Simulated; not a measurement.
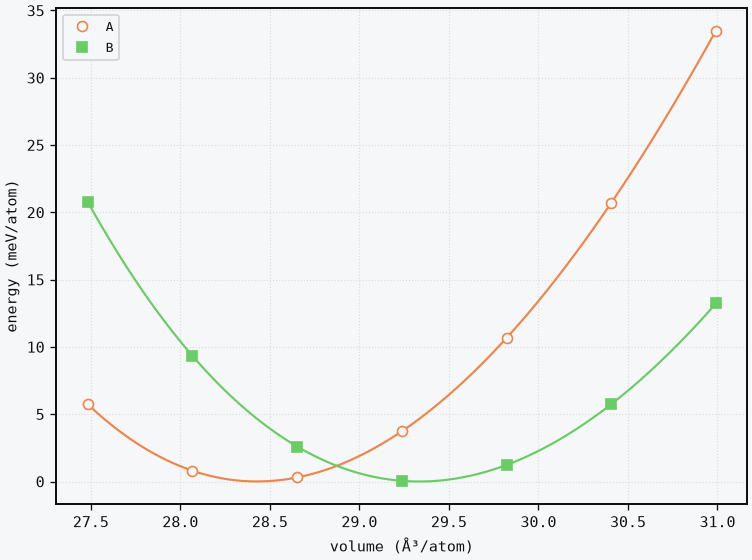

The figure compares two calculations of the energy against volume, each curve from its own zero. The first is for InSe, space group R3m (No. 160).

The cell holds 4 atoms.

Method: plane-wave DFT, no spin polarisation; energies at scaled volumes of the given cell, shape and fractions fixed, counted from the fit's minimum, third-order Birch-Murnaghan fit. Level: PBEsol with D3(BJ).

```csv
setting,value
k mesh,8×8×8
occupations,Fermi–Dirac
smearing width,0.05 eV
potentials,built-in PAW
wave cutoff,420 eV
density cutoff,1680 eV
```

In the second, the level changes from PBEsol with D3(BJ) to PBEsol.

> Which of A and B is the second calculation, and what did the change do?

B. The equilibrium volume rises from 28.43 to 29.33 Å³/atom (+3.2 %) and the bulk modulus falls from 54.8 to 50.3 GPa (−8.2 %).

For both, limits of the calculation: the atomic fractions, and in a volume scan the shape, are frozen while scaling, which makes layered, chain and framework solids too stiff.

V0 and the bulk modulus come from third-order Birch–Murnaghan fits.

Time and hardware: 16 timed runs behind this (inputs of 4 atoms) took 8.8 to 79 s of wall time each (median 11 s), on 2 threads of Arm Neoverse V1 or Arm Neoverse V2. Among them: PBEsol single point (7 runs), 8.8 to 15 s each; PBEsol equation of state, 79 s. Each time covers all that its run computed. The hosts were shared, and the program was a development build.
